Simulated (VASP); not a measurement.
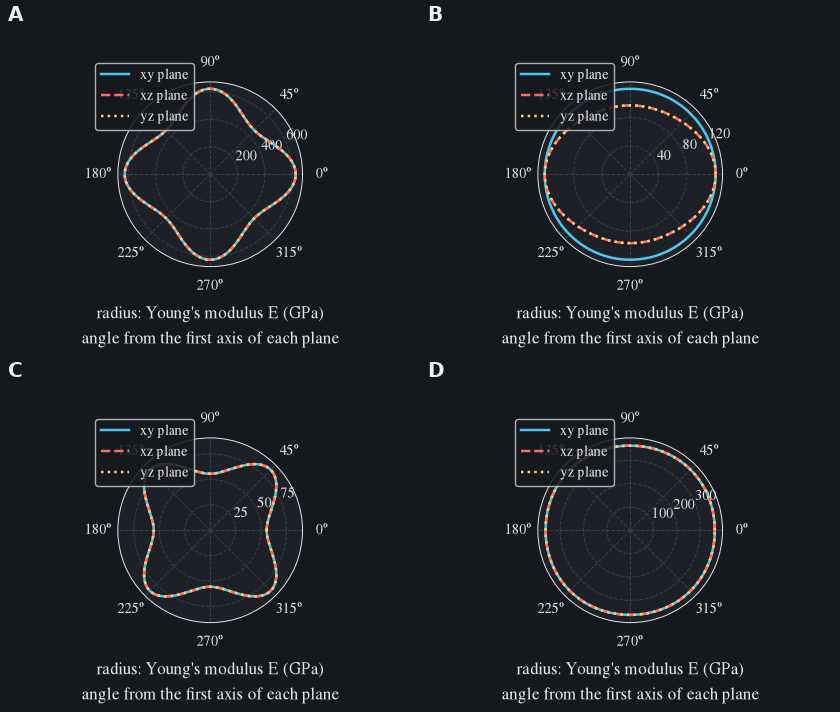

Each panel shows the Young's modulus as a function of direction in the xy, xz and yz planes for one of these solids: InP, F-43m (No. 216), 26.4 Å³/atom; NbC, Fm-3m (No. 225), 11.3 Å³/atom; Sb, P6_3/mmc (No. 194), 27.5 Å³/atom; W, Im-3m (No. 229), 16.1 Å³/atom.

Calculation (VASP 6.6.1): plane-wave DFT, no spin polarisation; elastic constants in Voigt order on the axes of the given cell. Level: PBE.

Match the panels to the solids.

Answer. A is NbC (E along x, y, z: 625, 625, 625 GPa); B is Sb (E along x, y, z: 121, 121, 97.1 GPa); C is InP (E along x, y, z: 55.5, 55.5, 55.5 GPa); D is W (E along x, y, z: 362, 362, 362 GPa).

For Sb, limits of the calculation: imaginary modes.

Cost: 4 timed runs behind this needed 5.3 to 54 min of wall time each, on one MPI rank of various AMD EPYC and Intel Xeon processors. The hosts were shared with other jobs, which can slow a run.
